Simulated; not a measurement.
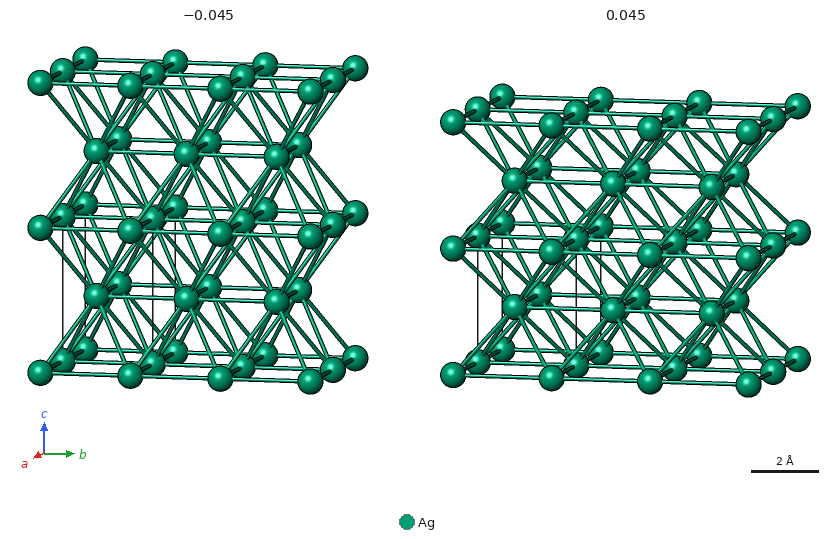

Crystalline Ag (set up in Fm-3m), under biaxial strain in the a–b plane (c relaxed, atoms fixed by symmetry), with energies (extrapolated to zero smearing) counted from the relaxed crystal, which is the row at zero; the cubic crystal is set up in a tetragonal cell with a = a(cubic)/√2 and c = a(cubic). The picture shows the first and the last member. The picture is a ball-and-stick view of the cell of the calculation, repeated 2 × 3 × 2 with one cell outlined, seen slightly off an axis.

Computed with an electronic-structure code: DFT r2SCAN, scalar-relativistic, plane waves, PAW. Set-up: plane-wave cutoff 500 eV; k-point mesh 18 × 18 × 12; occupations gaussian; smearing width 0.1 eV; no spin polarisation; force threshold 0.008 eV/Å.

| strain | energy (meV/atom) | a (Å) | c (Å) |
| --- | --- | --- | --- |
| −0.045 | 26.82 | 2.772 | 4.370 |
| −0.03 | 11.38 | 2.815 | 4.279 |
| −0.015 | ? | ? | ? |
| 0.0 | 0.00 | 2.902 | 4.104 |
| 0.015 | 1.74 | 2.946 | 4.020 |
| 0.03 | 7.09 | 2.989 | 3.923 |
| 0.045 | 12.54 | 3.033 | 3.809 |

Question: Estimate the missing row from the others, and compare with the calculation.

Answer: A parabola through three neighbouring rows (−0.045, −0.03, 0.0) gives, with Lagrange weights, (−0.3333)(26.82) + (1.0000)(11.38) + (0.3333)(0.00) = 2.44 meV/atom. The calculation gives 3.26 meV/atom (a = 2.859 Å, c = 4.189 Å). The estimate is 0.82 meV/atom too low. From the first member to the last: Ag–Ag 2.772 → 3.033 Å, Ag–Ag 2.935 → 2.868 Å.

The whole series:

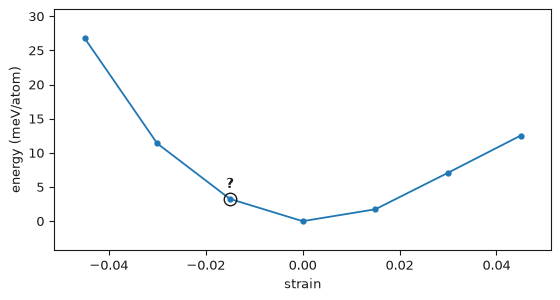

Whether another phase lies lower wasn't checked.

Wall-clock times with 2 atoms in the input, where recorded: r2SCAN single point, 56 s on one thread of Intel Xeon at 2.5 GHz (Skylake/Cascade Lake); r2SCAN cell relaxation (6 runs), 49 s to 1.8 min each on one thread of Intel Xeon 6975P-C (Granite Rapids). Launch command: `dft run input.yaml --threads 1 --pin off --max-ram 2560MiB --backend cpu --events-out ev --progress --plain --runs-dir out`. Each time covers all that its run computed. The hosts were shared, so the times are rough. The program was a development build.
